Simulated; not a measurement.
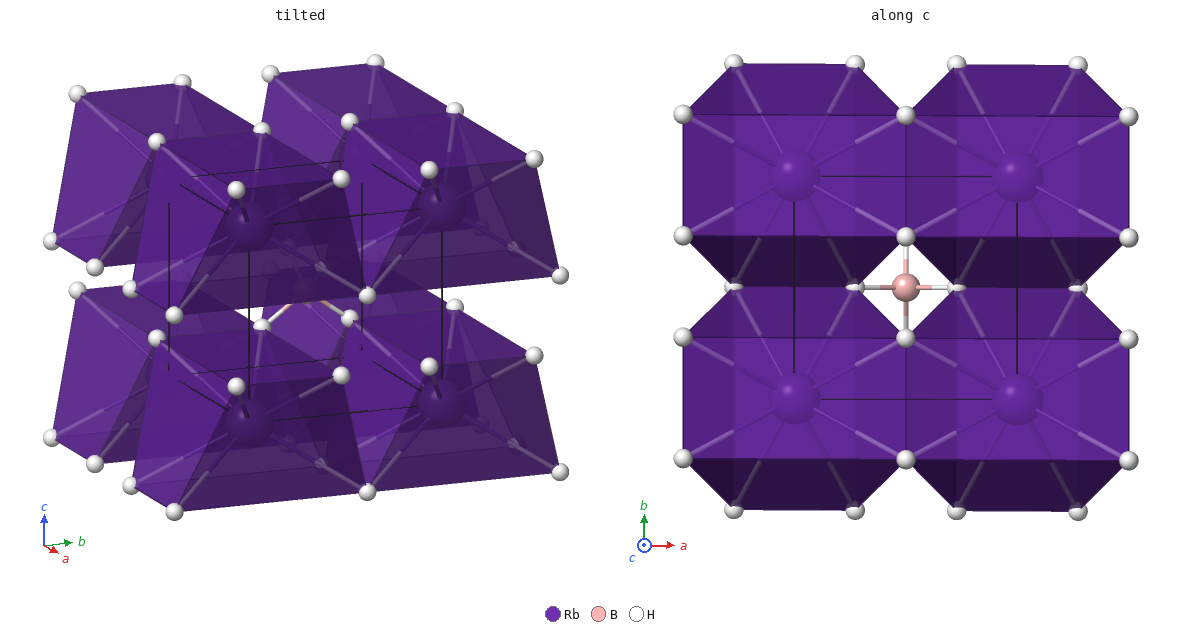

This polyhedral model is shown slightly off an axis and along the c axis. One unit cell is framed, with atoms on its boundary repeated. Some atoms of the next cells are drawn as well.

RbBH4, a = 4.41 Å, b = 4.41 Å, c = 4.29 Å, α = 90.00°, β = 90.00°, γ = 90.28°.

Results below were computed with DFT PBE, scalar-relativistic, plane waves, PAW; the settings were plane waves up to 420 eV, k-grid 6×6×6, Gaussian smearing of 0.02 eV, no spin polarisation.

> Predict the gap.

An insulator at this level, with a gap of 5.46 eV, indirect; the smallest direct gap is 5.59 eV.

The initial geometry was a measured structure from the Crystallography Open Database. Earlier steps of the study may have refined or changed the cell and positions. It was run through an electronic-structure code as a DFT input.

Time and hardware: the run behind this (6 atoms in its input, 2 SCF iterations) needed 15 s on one thread of Arm Neoverse V2. The host was shared, and the program was a development build.
